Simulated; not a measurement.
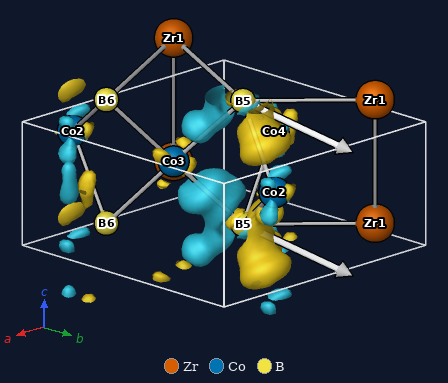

*ZrCo3B2. B5 was moved by 0.05 Å roughly along [0 2 −1] in the axes of the cell drawn (arrow, not to scale). Change of the density less the rigid motion of the neutral atom's own density: yellow surfaces at +0.005 and cyan ones at −0.005 e/Å³, in the cell of the calculation (origin moved) seen along [111].*

Space group P6/mmm; spin-polarised.

All numbers below come from an electronic-structure code, DFT PBE, scalar-relativistic, plane waves, PAW.

In a PAW calculation such maps are meaningful between the atoms, not at the nuclei.

```cif
data_structure
_symmetry_space_group_name_H-M 'P 1'
_symmetry_Int_Tables_number 1
_cell_length_a 4.8630
_cell_length_b 4.8630
_cell_length_c 3.0430
_cell_angle_alpha 90.000
_cell_angle_beta 90.000
_cell_angle_gamma 120.000
_cell_volume 62.32
loop_
_atom_site_label
_atom_site_type_symbol
_atom_site_fract_x
_atom_site_fract_y
_atom_site_fract_z
_atom_site_occupancy
Zr1 Zr 0.00000 0.00000 0.00000 1
Co1 Co 0.50000 0.00000 0.50000 1
Co2 Co 0.50000 0.50000 0.50000 1
Co3 Co 0.00000 0.50000 0.50000 1
B1 B 0.33152 0.67549 0.99532 1
B2 B 0.66667 0.33333 0.00000 1
```

How do the electrons respond beyond following the atom?

Answer. About 0.04 e is rearranged in the cell. Outside the cores the largest gain lies at the edge of the masked core of B, and the largest loss lies there too, on other sides.

How much does the computed force on the atom change?

Answer. The force on it changes by 0.39 eV/Å along the move, against it: a stiffness of about 7.7 eV/Å² for this sublattice shift.

Run times: 8.6 min (moved atom) and 95 s (base cell), on 2 threads of Arm Neoverse N1, with other jobs on the host.
